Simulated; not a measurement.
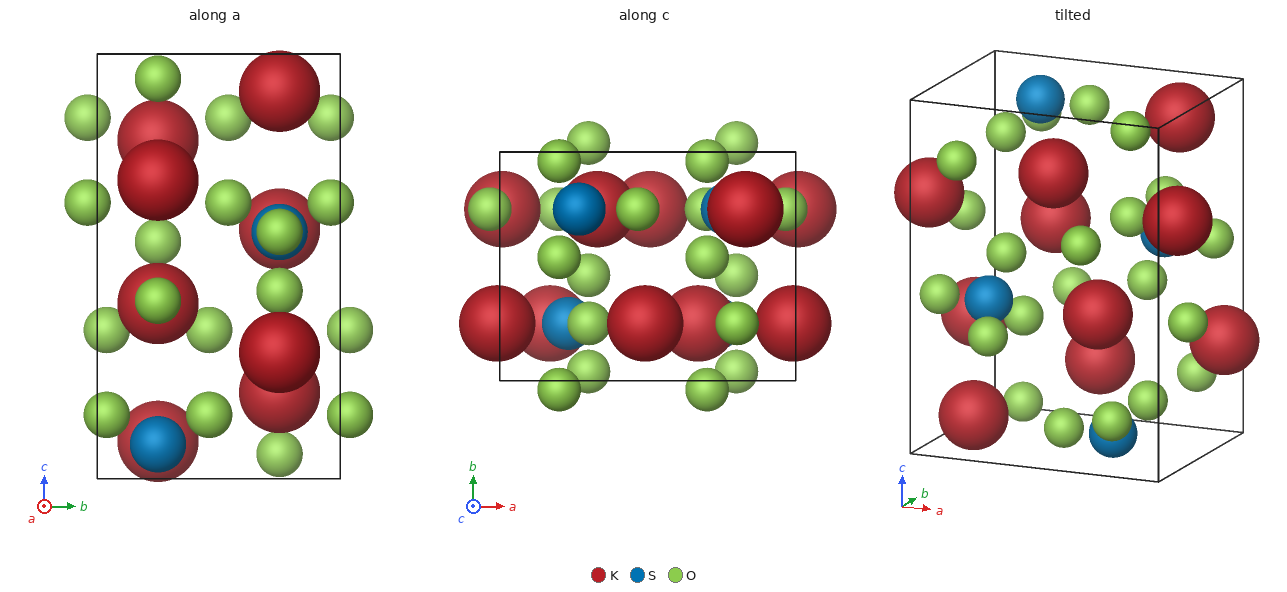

Spheres-only drawing of the structure, looking along the a axis, along the c axis and slightly off an axis. Atoms at the boundary of the conventional unit cell (the box) are drawn once for each face, edge or corner they touch.

> Formula?

K2SO4. The cell holds 8 K, 4 S, 16 O, counting shared atoms by their share.

> Give the crystal system and centring.

Primitive orthorhombic.

Starting structure: a structure listed in the Materials Project. Earlier steps of the study may have refined or changed the cell and positions. It went into a calculation with the program.

At this level of theory the cell isn't at rest (compressed, at 5 GPa and force components up to 0.9 eV/Å), so its distances can differ from those at equilibrium, the more so the softer the solid.

Timing: the run behind this (28 atoms in its input) needed 65 s on one thread of Arm Neoverse V2, with a peak memory of 0.9 GiB. The host was shared, so the time is rough. The program was a development build.
